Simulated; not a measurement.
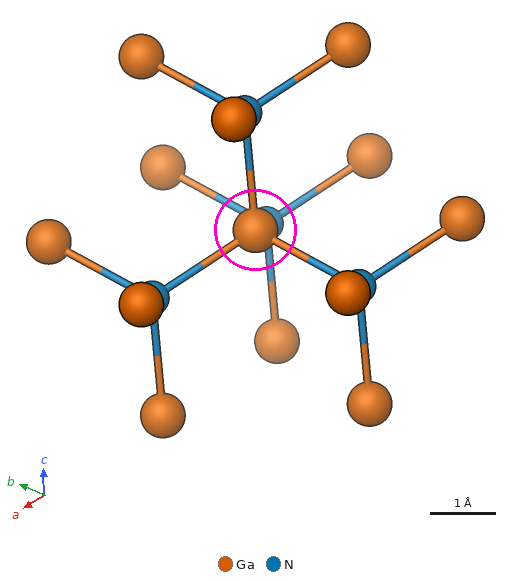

Perfect GaN. Style: ball-and-stick. Shown: the atoms within 3.3 Å of one point, from a free direction.

Level of theory: DFT PBE, scalar-relativistic, plane waves, PAW. (plane-wave cutoff 420 eV; k-point mesh 2 × 2 × 2; occupations gaussian; smearing width 0.01 eV; mesh shifted by (0.5, 0.5, 0.5); collinear spin) The cell is small and the k-mesh coarse, so the numbers are rough. A uniform background neutralises the charged cell. The axes drawn are those of the host's conventional cell.

A gallium atom is replaced by aluminium at the ringed place, in charge state +1. The supercell has 32 sites, and the atoms are relaxed at the host's cell.

**Predict the relaxed surroundings of the defect.**

In the host the Ga atom has 4 N at 1.97 Å; the Al atom ends with 4 N at 1.92 Å. Of the host's atoms, a nitrogen atom moves furthest from its site, by 0.05 Å.

The relaxed defect, seen from the same direction:

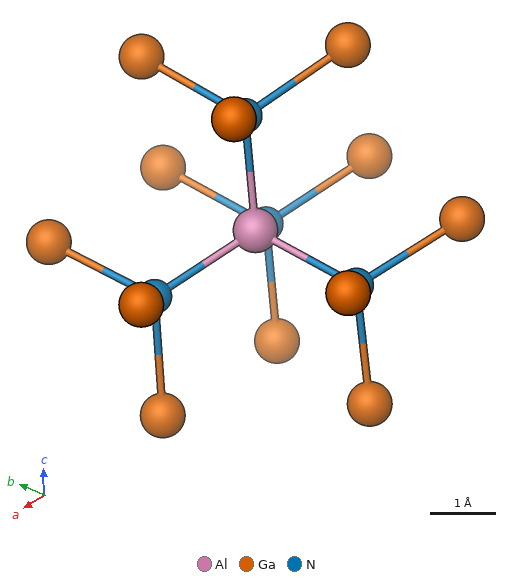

Wall times with 32 atoms in the input, where recorded: PBE single point, 6 s; PBE relaxation, 40 s. They ran on 4 threads of Arm Neoverse V2. The times give a sense of scale, and aren't a controlled comparison. The machines were shared, and the program was a development build.
